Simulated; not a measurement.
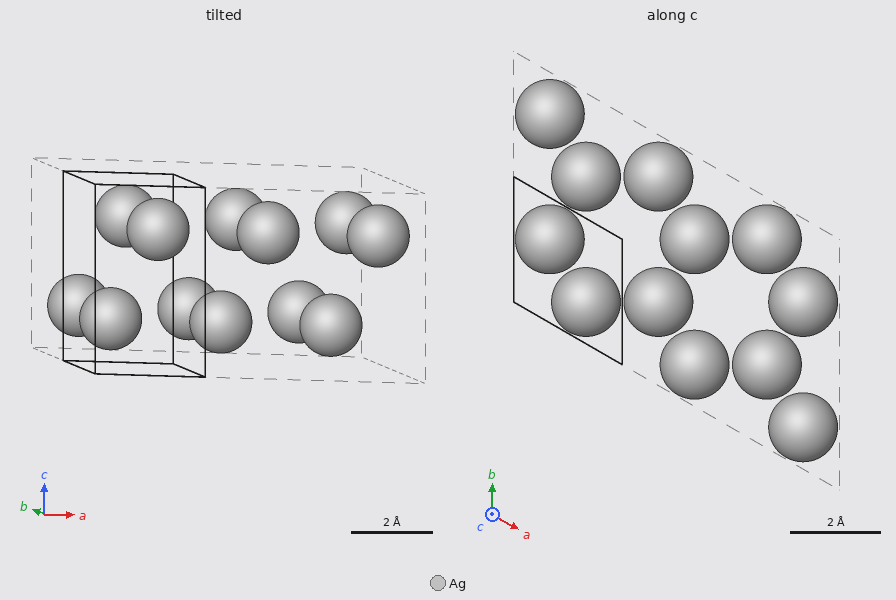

Shown here is a spheres-only view of the crystal, taken slightly off an axis and along the c axis. The conventional unit cell (solid box) is repeated to 3×2×1 cells.

Ag, space group P6_3/mmc (No. 194), a = 2.82 Å, b = 2.82 Å, c = 4.75 Å, α = 90.00°, β = 90.00°, γ = 120.00°.

Computational set-up: DFT r2SCAN, scalar-relativistic, plane waves, PAW, a 500 eV plane-wave basis, a 24×24×14 mesh of k-points, Gaussian smearing of 0.15 eV, no spin polarisation.

> Is the electronic structure metallic or gapped?

No gap: in this calculation bands cross the Fermi level.

> What pressure does the calculation give for this cell?

The computed pressure is 7.5 GPa (compressed: it would expand). The stress isn't hydrostatic: its largest component is 8.7 GPa in size.

The structure was taken from a structure as deposited in the Crystallography Open Database. The cell was then strained or its atoms displaced on purpose. It went into a calculation with the program.

At this level of theory the run's own cell isn't at rest (compressed, at 7 GPa), so its distances can differ from those at equilibrium, the more so the softer the solid.

A run of the r2SCAN single point behind this (2 atoms in its input) took 29 s on one thread of Intel Xeon Platinum 8488C (Sapphire Rapids), with a peak memory of 0.71 GiB. Command: `dft run input.yaml --threads 1 --pin off --max-ram 2560MiB --backend cpu --events-out ev --progress --plain --runs-dir out`. The host was shared, and the program was a development build.
